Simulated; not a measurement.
**Sn$_{4}$HO$_{8}$: geometry relaxation (part 2 of 3)**

The same run, continued: Sn$_{4}$HO$_{8}$ (slab, 13 atoms in the cell); DFT PBEsol, scalar-relativistic, plane waves, PAW, spin-polarised; cutoff 420 eV, 8×6×1 k-mesh, Gaussian smearing of 0.05 eV, collinear spins. The structure derives from a Materials Project entry. The input holds or restrains some coordinates. It belongs to a series of runs on one base structure; here: H put at a hollow O-O site.

Geometry of the input (Å; fractional positions):
```
3.2120  0.0000  0.0000
0.0000  4.7701  0.0000
0.0000  0.0000  28.0012
O  0.5000  0.1937  0.3036
Sn 0.0000  0.0000  0.3366
O  0.5000  0.8063  0.3696
O  0.0000  0.3063  0.3887
Sn 0.5000  0.5000  0.4217
O  0.0000  0.6937  0.4547
O  0.5000  0.1947  0.4742
Sn 0.0000  -0.0001  0.5070
O  0.5000  0.7961  0.5389
O  0.0000  0.2788  0.5625
Sn 0.5000  0.5126  0.5931
O  0.0000  0.6373  0.6306
H  0.5000  1.1373  0.5963
```

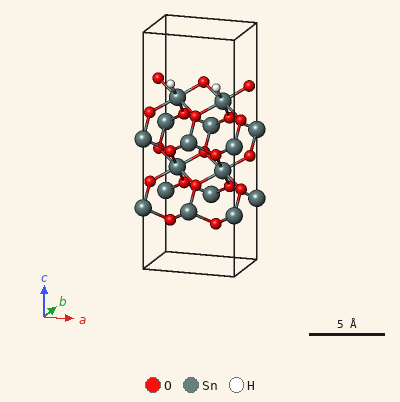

**Figure 1.** The geometry at step 8 of the log (ball-and-stick view of the 2 × 1 repeat of the cell, with the vacuum cut short, seen slightly off an axis).

### Output, continued
```
SCF iter   1: F=—  HF=-28296.940850 eV  |F-HF|=—  |Δ(HF+E_count)|=         —  Δρ=3.68e-3 (↑3.47e-3 ↓3.68e-3)  dr2=2.16e-1  dr2_m=1.46e-2  M=0.990 μB ∫|m|=1.039 μB  β_m=1.20  ethr=2.06e-4  p=-0.078 e·Å  D=-3.30e-2 V/Å  ΔV_dip=0.92 eV  dr2_dipole=1.38e-2  V_vac-E_F(+/−)=7.60/6.68 eV  ⟨swp⟩=1.9  Hψ=9257  notcnv=0  defer=286
efield: sawtooth ramp at fractional position 0.9471 (handed on by an earlier solve), width 0.0400; the density the first Hamiltonian is built on has a dipole p = -0.078 e·Å; the dipole correction subtracts the counter field D = -3.30e-2 V/Å, which shifts the + side's vacuum level by +0.92 eV against the − side's; the planar-averaged density in the ramp window peaks in size at 3.7e-6 e/Å³
preconditioner: auto → Resta (q_TF=auto, 2.158 Å⁻¹)  ε∞=2.0  [insulator: Δε(μ)=0.069 eV  Ē_g=18.447 eV  σ=0.050 eV  W_gap=0.65  n_scr=66 (ndim 8)  ℏωp=18.4 eV  f_vac=0.609  D(μ)=0.44/eV (n_scr^D=2)  ε∞_Penn≈2.0  vacuum switching on, ρ_ref=2.5e-2 e/Å³]
spin=Collinear: Resta preconditioning applied to the charge; magnetization (m = ρ↑ − ρ↓) channel mixes plain (no charge-response kernel on spin).
SCF iter   2: F=—  HF=-28296.932130 eV  |F-HF|=—  |Δ(HF+E_count)|=   8.72e-3  Δρ=2.33e-3 (↑2.02e-3 ↓2.33e-3)  dr2=4.87e-2  dr2_m=1.24e-3  M=0.998 μB ∫|m|=1.038 μB  β_m=1.20  ethr=2.05e-4  p=-0.037 e·Å  D=-1.56e-2 V/Å  ΔV_dip=0.44 eV  dr2_dipole=5.10e-5  V_vac-E_F(+/−)=7.40/6.96 eV  ⟨swp⟩=2.9  Hψ=3474  notcnv=0  defer=286  κ⁻¹=1.0e0(r=1)
density mixer auto → broyden: gapped, with many states about μ (density of states about μ 0.29 of a free-electron gas's, 66 screened modes)
SCF iter   3: F=—  HF=-28296.925120 eV  |F-HF|=—  |Δ(HF+E_count)|=   7.01e-3  Δρ=1.34e-3 (↑1.34e-3 ↓1.34e-3)  dr2=1.70e-2  dr2_m=3.72e-5  M=0.996 μB ∫|m|=1.036 μB  β_m=1.20  ethr=4.63e-5  p=-0.039 e·Å  D=-1.65e-2 V/Å  ΔV_dip=0.46 eV  dr2_dipole=4.48e-5  V_vac-E_F(+/−)=7.39/6.92 eV  ⟨swp⟩=2.1  Hψ=3623  notcnv=0  defer=326  κ⁻¹=6.8e-2(r=2)
SCF iter   4: F=—  HF=-28296.922169 eV  |F-HF|=—  |Δ(HF+E_count)|=   2.95e-3  Δρ=5.56e-4 (↑5.56e-4 ↓5.52e-4)  dr2=2.49e-3  dr2_m=5.79e-6  M=0.995 μB ∫|m|=1.035 μB  β_m=1.20  ethr=1.62e-5  p=-0.035 e·Å  D=-1.48e-2 V/Å  ΔV_dip=0.41 eV  dr2_dipole=9.47e-6  V_vac-E_F(+/−)=7.35/6.93 eV  ⟨swp⟩=2.0  Hψ=3472  notcnv=0  defer=326  κ⁻¹=7.3e-3(r=3)
SCF iter   5: F=—  HF=-28296.922083 eV  |F-HF|=—  |Δ(HF+E_count)|=   8.57e-5  Δρ=1.97e-4 (↑1.94e-4 ↓1.97e-4)  dr2=3.32e-4  dr2_m=2.46e-6  M=0.994 μB ∫|m|=1.034 μB  β_m=1.20  ethr=2.37e-6  p=-0.036 e·Å  D=-1.53e-2 V/Å  ΔV_dip=0.43 eV  dr2_dipole=4.81e-7  V_vac-E_F(+/−)=7.34/6.91 eV  ⟨swp⟩=2.0  Hψ=3271  notcnv=0  defer=326  κ⁻¹=1.5e-3(r=4)
SCF iter   6: F=-28296.922138 eV  HF=-28296.922135 eV  |F-HF|=3.31e-6  |Δ(HF+E_count)|=   5.12e-5  Δρ=6.94e-5 (↑6.94e-5 ↓6.91e-5)  dr2=5.08e-5  dr2_m=5.07e-7  M=0.994 μB ∫|m|=1.034 μB  ethr=9.52e-8  p=-0.036 e·Å  D=-1.51e-2 V/Å  ΔV_dip=0.42 eV  dr2_dipole=3.17e-7  V_vac-E_F(+/−)=7.33/6.91 eV  ⟨swp⟩=27.0  Hψ=31879  notcnv=0
SCF 2 converged in 6 iterations: F = -28296.922138 eV  dr2 = 5.08e-5
relax step   2: F+E_penalty+E_count = -28296.92213802 eV  Δ(F+E_penalty+E_count) = -2.565e-1 eV  max|allowed force component| = 3.155e-1 eV/Å  Δτ_max = 0.1945 Å  (6 SCF iters, dr2 threshold 1.00e-4 eV, accepted)
[... from here on the SCF iterations and repeated set-up lines of each step are left out, up to the last step ...]
SCF 3 converged in 9 iterations: F = -28296.983454 eV  dr2 = 6.48e-8
relax step   3: F+E_penalty+E_count = -28296.98345419 eV  Δ(F+E_penalty+E_count) = -6.132e-2 eV  max|allowed force component| = 4.110e-1 eV/Å  Δτ_max = 0.1949 Å  (9 SCF iters, dr2 threshold 6.22e-6 eV, accepted)
SCF 4 converged in 7 iterations: F = -28297.029586 eV  dr2 = 2.67e-6
relax step   4: F+E_penalty+E_count = -28297.02958599 eV  Δ(F+E_penalty+E_count) = -4.613e-2 eV  max|allowed force component| = 2.389e-1 eV/Å  Δτ_max = 0.1945 Å  (7 SCF iters, dr2 threshold 1.06e-5 eV, accepted)
SCF 5 converged in 6 iterations: F = -28297.057138 eV  dr2 = 1.18e-5
relax step   5: F+E_penalty+E_count = -28297.05713790 eV  Δ(F+E_penalty+E_count) = -2.755e-2 eV  max|allowed force component| = 7.874e-2 eV/Å  Δτ_max = 0.1950 Å  (6 SCF iters, dr2 threshold 1.93e-5 eV, accepted)
SCF 6 converged in 10 iterations: F = -28297.073530 eV  dr2 = 1.76e-8
relax step   6: F+E_penalty+E_count = -28297.07353008 eV  Δ(F+E_penalty+E_count) = -1.639e-2 eV  max|allowed force component| = 8.790e-2 eV/Å  Δτ_max = 0.1947 Å  (10 SCF iters, accepted)
SCF 7 converged in 10 iterations: F = -28297.086288 eV  dr2 = 2.52e-8
relax step   7: F+E_penalty+E_count = -28297.08628777 eV  Δ(F+E_penalty+E_count) = -1.276e-2 eV  max|allowed force component| = 1.100e-1 eV/Å  Δτ_max = 0.1952 Å  (10 SCF iters, accepted)
SCF 8 converged in 7 iterations: F = -28297.100029 eV  dr2 = 6.35e-6
relax step   8: F+E_penalty+E_count = -28297.10002910 eV  Δ(F+E_penalty+E_count) = -1.374e-2 eV  max|allowed force component| = 8.572e-2 eV/Å  Δτ_max = 0.1948 Å  (7 SCF iters, dr2 threshold 1.21e-5 eV, accepted)
SCF 9 converged in 9 iterations: F = -28297.112413 eV  dr2 = 1.86e-7
relax step   9: F+E_penalty+E_count = -28297.11241319 eV  Δ(F+E_penalty+E_count) = -1.238e-2 eV  max|allowed force component| = 1.125e-1 eV/Å  Δτ_max = 0.1982 Å  (9 SCF iters, dr2 threshold 4.46e-6 eV, accepted)
SCF 10 converged in 9 iterations: F = -28297.120205 eV  dr2 = 1.23e-7
relax step  10: F+E_penalty+E_count = -28297.12020542 eV  Δ(F+E_penalty+E_count) = -7.792e-3 eV  max|allowed force component| = 5.019e-2 eV/Å  Δτ_max = 0.2000 Å  (9 SCF iters, dr2 threshold 7.69e-6 eV, accepted)
SCF 11 converged in 12 iterations: F = -28297.108959 eV  dr2 = 7.35e-10
relax step  11: F+E_penalty+E_count = -28297.10895868 eV  Δ(F+E_penalty+E_count) = +1.125e-2 eV  max|allowed force component| = 2.628e-1 eV/Å  Δτ_max = 0.1197 Å  (12 SCF iters, rejected (line search))
SCF 12 converged in 9 iterations: F = -28297.121683 eV  dr2 = 7.62e-8
relax step  12: F+E_penalty+E_count = -28297.12168272 eV  Δ(F+E_penalty+E_count) = -1.477e-3 eV  max|allowed force component| = 4.313e-2 eV/Å  Δτ_max = 0.0538 Å  (9 SCF iters, accepted)
SCF iter   1: F=—  HF=-28297.120329 eV  |F-HF|=—  |Δ(HF+E_count)|=         —  Δρ=4.98e-4 (↑3.77e-4 ↓4.98e-4)  dr2=8.71e-4  dr2_m=4.00e-4  M=1.000 μB ∫|m|=1.062 μB  β_m=1.20  ethr=4.81e-5  p=0.015 e·Å  D=6.54e-3 V/Å  ΔV_dip=-0.18 eV  dr2_dipole=1.13e-5  V_vac-E_F(+/−)=7.19/7.38 eV  ⟨swp⟩=2.1  Hψ=4527  notcnv=0  defer=327
efield: sawtooth ramp at fractional position 0.9471 (handed on by an earlier solve), width 0.0400; the density the first Hamiltonian is built on has a dipole p = 0.015 e·Å; the dipole correction subtracts the counter field D = 6.54e-3 V/Å, which shifts the + side's vacuum level by -0.18 eV against the − side's; the planar-averaged density in the ramp window peaks in size at 4.8e-6 e/Å³
preconditioner: auto → Resta (q_TF=auto, 2.158 Å⁻¹)  ε∞=2.0  [insulator: Δε(μ)=0.466 eV  Ē_g=18.364 eV  σ=0.050 eV  W_gap=1.00  n_scr=66 (ndim 8)  ℏωp=18.4 eV  f_vac=0.601  D(μ)=0.00/eV (n_scr^D=0)  ε∞_Penn≈2.0  vacuum switching on, ρ_ref=2.4e-2 e/Å³]
spin=Collinear: Resta preconditioning applied to the charge; magnetization (m = ρ↑ − ρ↓) channel mixes plain (no charge-response kernel on spin).
SCF iter   2: F=—  HF=-28297.121704 eV  |F-HF|=—  |Δ(HF+E_count)|=   1.37e-3  Δρ=2.22e-4 (↑2.10e-4 ↓2.22e-4)  dr2=3.95e-4  dr2_m=3.71e-6  M=1.000 μB ∫|m|=1.063 μB  β_m=1.20  ethr=8.30e-7  p=0.017 e·Å  D=7.08e-3 V/Å  ΔV_dip=-0.20 eV  dr2_dipole=2.20e-6  V_vac-E_F(+/−)=7.18/7.38 eV  ⟨swp⟩=2.3  Hψ=4187  notcnv=0  defer=326  κ⁻¹=1.0e0(r=1)
density mixer auto → broyden: gapped, with many states about μ (density of states about μ 0.62 of a free-electron gas's, 66 screened modes)
SCF iter   3: F=—  HF=-28297.121693 eV  |F-HF|=—  |Δ(HF+E_count)|=   1.15e-5  Δρ=1.35e-4 (↑1.34e-4 ↓1.35e-4)  dr2=1.47e-4  dr2_m=9.00e-7  M=1.000 μB ∫|m|=1.063 μB  β_m=1.20  ethr=3.76e-7  p=0.018 e·Å  D=7.42e-3 V/Å  ΔV_dip=-0.21 eV  dr2_dipole=7.55e-8  V_vac-E_F(+/−)=7.17/7.38 eV  ⟨swp⟩=2.0  Hψ=2801  notcnv=0  defer=326  κ⁻¹=1.3e-1(r=2)
SCF iter   4: F=—  HF=-28297.121703 eV  |F-HF|=—  |Δ(HF+E_count)|=   1.02e-5  Δρ=3.51e-5 (↑3.51e-5 ↓3.39e-5)  dr2=1.10e-5  dr2_m=2.12e-7  M=1.000 μB ∫|m|=1.063 μB  β_m=1.20  ethr=1.40e-7  p=0.018 e·Å  D=7.67e-3 V/Å  ΔV_dip=-0.21 eV  dr2_dipole=1.02e-7  V_vac-E_F(+/−)=7.17/7.38 eV  ⟨swp⟩=2.0  Hψ=3188  notcnv=0  defer=326  κ⁻¹=1.5e-2(r=3)
SCF iter   5: F=—  HF=-28297.121927 eV  |F-HF|=—  |Δ(HF+E_count)|=   2.24e-4  Δρ=1.47e-5 (↑1.45e-5 ↓1.47e-5)  dr2=1.97e-6  dr2_m=5.63e-8  M=1.000 μB ∫|m|=1.063 μB  β_m=1.20  ethr=1.04e-8  p=0.018 e·Å  D=7.63e-3 V/Å  ΔV_dip=-0.21 eV  dr2_dipole=7.14e-9  V_vac-E_F(+/−)=7.17/7.38 eV  ⟨swp⟩=2.0  Hψ=3207  notcnv=0  defer=326  κ⁻¹=4.7e-3(r=4)
SCF iter   6: F=—  HF=-28297.121928 eV  |F-HF|=—  |Δ(HF+E_count)|=   8.34e-7  Δρ=7.04e-6 (↑7.04e-6 ↓6.89e-6)  dr2=5.06e-7  dr2_m=3.38e-9  M=1.000 μB ∫|m|=1.063 μB  β_m=1.20  ethr=1.88e-9  p=0.018 e·Å  D=7.66e-3 V/Å  ΔV_dip=-0.21 eV  dr2_dipole=9.45e-9  V_vac-E_F(+/−)=7.17/7.38 eV  ⟨swp⟩=2.1  Hψ=3363  notcnv=0  defer=326  κ⁻¹=7.2e-4(r=5)
iter 7 did not close the SCF: its close was put off for a magnetic moment that had not settled (scf_convergence_deferred on its scf_iter line)
SCF iter   7: F=-28297.121928 eV  HF=-28297.121928 eV  |F-HF|=5.58e-8  |Δ(HF+E_count)|=   2.46e-7  Δρ=2.81e-6 (↑2.74e-6 ↓2.81e-6)  dr2=7.34e-8  dr2_m=1.97e-9  M=1.000 μB ∫|m|=1.063 μB  β_m=1.20  ethr=9.52e-11  p=0.018 e·Å  D=7.69e-3 V/Å  ΔV_dip=-0.22 eV  dr2_dipole=1.85e-11  V_vac-E_F(+/−)=7.17/7.38 eV  ⟨swp⟩=19.4  Hψ=23549  notcnv=0  κ⁻¹=1.2e-4(r=6)
SCF iter   8: F=-28297.121928 eV  HF=-28297.121928 eV  |F-HF|=1.34e-8  |Δ(HF+E_count)|=   5.58e-8  Δρ=1.36e-6 (↑1.36e-6 ↓1.34e-6)  dr2=1.37e-8  dr2_m=1.08e-10  M=1.000 μB ∫|m|=1.063 μB  ethr=6.99e-11  p=0.018 e·Å  D=7.70e-3 V/Å  ΔV_dip=-0.22 eV  dr2_dipole=9.71e-13  V_vac-E_F(+/−)=7.17/7.38 eV  ⟨swp⟩=8.7  Hψ=17977  notcnv=0
SCF 13 converged in 8 iterations: F = -28297.121928 eV  dr2 = 1.37e-8
relax step  13: F+E_penalty+E_count = -28297.12192844 eV  Δ(F+E_penalty+E_count) = -2.457e-4 eV  max|allowed force component| = 9.880e-3 eV/Å  Δτ_max = 0.0407 Å  (8 SCF iters, accepted)
WARN: The output density's exchange-correlation potential varies sharply where the density is thin. Do not read a vacuum level from v_tot or v_xc, or from such a field of the output density. On a cell that repeats whose density bears no net charge and no dipole along the vacuum's axis use v_es (v_loc + v_h of the components); under efield.dipole_correction with no amplitude use v_es + v_field, which holds any external_charges[].barrier, or the levels of the report's work_function block, which leave it out; under a non-zero efield.amplitude the vacuum is tilted and has no level; on a cell that repeats and bears such a dipole with no correction it is tilted too, and efield.dipole_correction with no amplitude gives each side of its ramp a level where efield: is served; in a cell that repeats whose density bears a net charge (total_charge, or a fill off its count) it is curved and has none; of a slab under crystal.periodic whose density bears no net charge use v_es, which has a level on each side, short of where the two are joined; of another it falls or rises all the way out and has none; of a slab beside external_charges read slab_vacuum_level instead, which it has where they leave it neutral. The grid or the basis barely resolves most such structure, and the values can differ between equally converged runs; as a rule a tighter scf.convergence.dr2_threshold does not remove it. Where the density itself ripples (under the LDA too) a higher basis.ecutwfc lessens it. The files hold the spikes' plane waves up to the density's cutoff. Files: v_tot_of_output_density and the like, and their columns of v_z.tsv (output.write_potential); v_xc_of_output_density and the like, and their columns of v_comp_z.tsv (output.write_potential_components). Measured: with its Gaussian average of σ = 0.25 Å subtracted twice, the exchange-correlation potential is over 0.1 eV at 2619 of the grid points where the equally averaged density (valence and model cores) is under 1e-3 e/Å³, and 0.686 eV at the most among them, at an averaged density of 4.3e-8 e/Å³. The input density's (outcome.potential() and, of a run that writes arrays, v_tot and v_xc) is over 0.1 eV, so measured, at 561 points of its own thin density, 0.494 eV at the most. See output.write_potential in the manual, Limitations
SCF converged after 8 iterations
Stability not checked: this state was not tested for a lower state beside it, because the mixer in use, unlike msr1, does not test its closes by its own steps (another_mixer; see scf.mixing.algorithm and scf.lower_state_search)
Magnetization: 1.0000 μB (53.0000 up, 52.0000 down)
Absolute magnetization: 1.0639 μB (∫|ρ↑−ρ↓|, with the PAW one-centre terms)
Spin contamination: 0.0069 ħ² per cell (⟨S²⟩ above its minimum at these occupations)
Per-site moments (μB) at R_I (Å): [(0.000932930502411603, 0.8540331390805364), (-6.888830479435387e-6, 0.8521495754884733), (0.00013803300578833595, 0.8521495754884738), (0.0006868295716635209, 0.8521495754884733), (3.6597317285129955e-5, 0.8521495754884738), (0.0009875030837282791, 0.8532906909630427), (0.003839114648419799, 0.8533921712867103), (-0.0003153781361252644, 0.8448992655245219), (0.011507443685228526, 0.8419853581079508), (0.03692709665977013, 0.8448992655245219), (0.009796190895929698, 0.7783418620381667), (0.3848150127602705, 0.8457601725636266), (0.37516441920700927, 0.7783418620381667)]
Free energy (F): -28297.121928 eV
Harris-Foulkes:  -28297.121928 eV  (|F-HF|=1.34e-8)
Internal energy: -28297.121928 eV  (E = F + TS)
E sigma→0 (E₀):  -28297.121928 eV
Fermi energy:    -1.553570 eV
Dipole field:    D = 0.007694 V/Å  (p = 0.018242 e·Å, saw-weighted, corrected)
Work function:   Φ+ = 7.1659 eV   Φ− = 7.3813 eV
Levels:          The Fermi level and band energies are counted from a zero that moves with the ramp; work functions are not
--- Per-component energies (eV) ---
  E_band       = -1385.544042
  E_kinetic    = 2161.137705
  E_local      = -135727.523458  (includes V_loc(G=0)·N_el)
  E_nonlocal   = 278.000472
  E_hartree    = 67400.472416
  E_xc         = -2093.199129
  E_vxc        = -1130.298578  (∫ρ·V_xc dr)
  E_paw        = -17520.261328  (= ΣΔE_a)
  E_vpaw       = -1767.835313  (= ΣTr[D̂ρ^β])
  E_aug_tail   = 0.018599  (compensation charges beyond the density's cutoff)
  E_efield     = 0.000070  (sawtooth field / dipole correction)
  E_vefield    = 0.014121  (∫n·V_field dr)
  E_ewald      = 57202.811063
  E_core_change = 1.421662  (= ΣΔE_core)
  E_smearing   = -0.000000  (= −TS)
  E_closure    = -0.000000  (closes the sum)
  Σ components = -28297.121928   (vs F -28297.121928, Δ=0.00e0)
--- Forces (eV/Å), atoms counted from 1 ---
  atom   1  O      0.00000000    -1.35282262     0.21550419
  atom   2  Sn     0.00000000     2.29627383    -0.41366370
  atom   3  O      0.00000000    -0.72742018    -0.04510009
  atom   4  O      0.00000000     0.06056456     0.17092874
  atom   5  Sn     0.00000000    -0.35754268     0.08400873
  atom   6  O      0.00000000     0.08256776    -0.01493254
  atom   7  O      0.00000000    -0.00187717     0.00063666
  atom   8  Sn     0.00000000     0.00637663     0.00149806
  atom   9  O      0.00000000    -0.00571457     0.00826765
  atom  10  O      0.00000000    -0.00907825     0.00968976
  atom  11  Sn     0.00000000     0.00917978    -0.00417625
  atom  12  O      0.00000000    -0.00366199    -0.00281168
  atom  13  H      0.00000000     0.00315684    -0.00988044
  max |Σ_I F_I| component: 3.09e-5 eV/Å
--- Band table (eV; the first three rows and the last of 40) ---
  k-point 0 ↑: bands = ["-22.7122", "-22.4927", "-22.2145", "-22.0269", "-21.7825", "-21.7659", "-21.7599", "-21.7501", "-21.7499", "-21.7432", "-21.7252", "-21.6521", "-21.6174", "-21.5686", "-21.5553", "-21.5507", "-21.5474", "-21.5027", "-21.4647", "-21.3814", "-20.3966", "-19.9060", "-19.2049", "-18.4865", "-18.1379", "-17.7718", "-17.4056", "-17.1868", "-9.5407", "-8.5311", "-7.1631", "-5.9610", "-5.5095", "-5.4011", "-5.1011", "-4.9755", "-4.4915", "-4.3092", "-4.2954", "-3.9510", "-3.8618", "-3.3858", "-3.2035", "-3.0198", "-2.9831", "-2.8441", "-2.7456", "-2.6102", "-2.5016", "-2.4011", "-2.3821", "-2.1298", "-1.8370", "-0.2940", "0.9202", "2.4534", "3.6558", "4.2965", "4.5159", "4.6735", "5.2261", "5.4180", "5.7521", "6.0466", "6.3046", "6.8452"]
  k-point 1 ↑: bands = ["-22.6824", "-22.4933", "-22.2517", "-22.0701", "-21.7799", "-21.7662", "-21.7586", "-21.7505", "-21.7499", "-21.7433", "-21.7351", "-21.6519", "-21.6151", "-21.5700", "-21.5597", "-21.5513", "-21.5473", "-21.5022", "-21.4645", "-21.3814", "-20.2980", "-19.7809", "-19.0685", "-18.6517", "-18.1896", "-17.8715", "-17.4061", "-17.2624", "-9.3495", "-8.3502", "-7.0847", "-6.2664", "-5.5995", "-5.4197", "-5.1467", "-4.9291", "-4.4395", "-4.3621", "-4.3342", "-3.9905", "-3.8230", "-3.5201", "-3.2817", "-3.0260", "-2.9986", "-2.7841", "-2.7508", "-2.7484", "-2.5130", "-2.3779", "-2.2894", "-2.1716", "-1.8736", "0.0434", "1.1437", "2.4948", "3.5200", "4.3778", "4.5742", "4.7842", "5.0137", "5.5882", "5.8033", "6.0545", "6.3829", "7.0165"]
```

Cost: the PBEsol relaxation behind this (13 atoms in its input) needed 31 min (wall time) on 2 threads of Intel Xeon at 2.5 GHz (Skylake/Cascade Lake), with a peak memory of 1.2 GiB. Command: `dft run input.yaml --threads 2 --pin off --max-ram 5120MiB --backend cpu --events-out ev --progress --plain --runs-dir out`. The host was shared with other jobs. The program was a development build.
